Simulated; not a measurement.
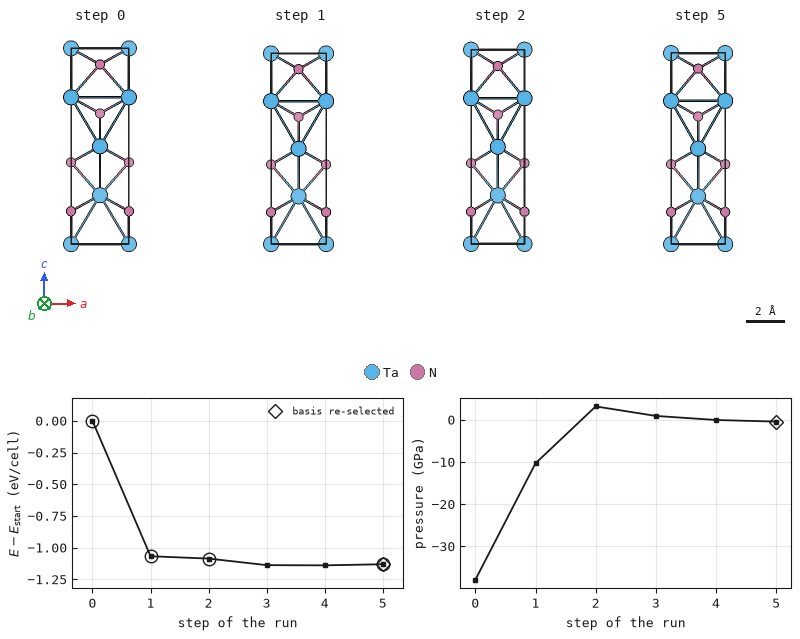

Frames of a relaxation of solid TaN (a generated structure, set up in I4_1md) (coarse preliminary run), marked on the history of the run. Style: ball-and-stick. Shown: the conventional cell (2 times the calculation's cell), along the b axis. Lengths and directions refer to the drawn axes.

Case: As → N, Nb → Ta on all its sites, cell and atoms relaxed.

These are results of an electronic-structure code, DFT PBE, scalar-relativistic, plane waves, PAW, not measurements.

Input
```yaml
crystal:
  lattice:
    - [-1.5591721464, 1.5591721464, 5.2739497453]
    - [1.5591721464, -1.5591721464, 5.2739497453]
    - [1.5591721464, 1.5591721464, -5.2739497453]
  atoms:
    - { symbol: Ta, position: [0.7488964711, 0.7488964711, 0.0] }
    - { symbol: Ta, position: [0.4988964711, -0.0011035289, 0.5] }
    - { symbol: "N", position: [0.1671035289, 0.1671035289, 0.0] }
    - { symbol: "N", position: [0.9171035289, 0.4171035289, 0.5] }
basis:
  ecutwfc: 420
kpoints:
  mp_grid: { grid: [8, 8, 8] }
hamiltonian:
  xc: pbe
scf:
  occupations: { method: gaussian, width: 0.1 }
output:
  forces: true
  stress: true
  eigenvalues: true
relax:
  adjacent_minimum: "off"
  f_tol: 0.05
  max_steps: 60
  cell: { stress_tol: 0.5 }
```

Command:
```bash
dft run input.yaml --threads 1 --pin off --max-ram 2560MiB --backend cpu --events-out ev --progress --plain --runs-dir out
```

> What happens along the run?

The atoms keep their places relative to the cell (all moves are under 0.005 Å). Cell: a = b 3.118 → 2.916 Å (−6.5 %), c 10.548 → 10.295 Å (−2.4 %). Volume −14.7 %. Among the contacts that change: Ta1–Ta1 3.118 → 2.916 Å, Ta1–N3 2.368 → 2.225 Å, Ta1–Ta2 3.063 → 2.958 Å, Ta1–N4 2.362 → 2.267 Å. Bond angles that change, for instance: Ta1–N4–Ta1 82.6° → 80.0°. The space group stays I4_1md (No. 109). The energy falls by 1.130 eV per cell of the calculation in 4 accepted moves (5 points after the start). Largest force component: 0.02 eV/Å at the start, 0.017 eV/Å at the end. Pressure: −37.91 GPa at the start and −0.42 GPa at the end. At 1 point the geometry stayed and the basis and grid were re-selected for the new cell (energy shift of 8.8 meV per cell of the calculation at most each time). Energy changes below include the shifts from bases selected anew. From step 0 to 1: volume −11.9 %, energy −1.067 eV per cell of the calculation. From step 1 to 2: volume −3.9 %, energy −18.6 meV per cell of the calculation. From step 2 to 5: volume +0.8 %, energy −44.5 meV per cell of the calculation.

```tsv
step	E − E(0), meV/atom	largest force component, eV/Å	pressure, GPa	volume, Å³/atom	note
0	0.00	0.0199	-37.91	12.821	
1	-266.77	0.1310	-10.30	11.296	
2	-271.41	0.3201	3.18	10.850	
3	-284.32	0.0891	0.93	10.905	
4	-284.75	0.0166	-0.04	10.941	
5	-282.55	0.0167	-0.42	10.941	same geometry, new basis
```

The PBE cell relaxation behind this (4 atoms in its input) took 19 s of wall time on one thread of Intel Xeon 6975P-C (Granite Rapids), with a peak memory of 0.43 GiB. The host was shared, so the time is rough. The program was a development build.
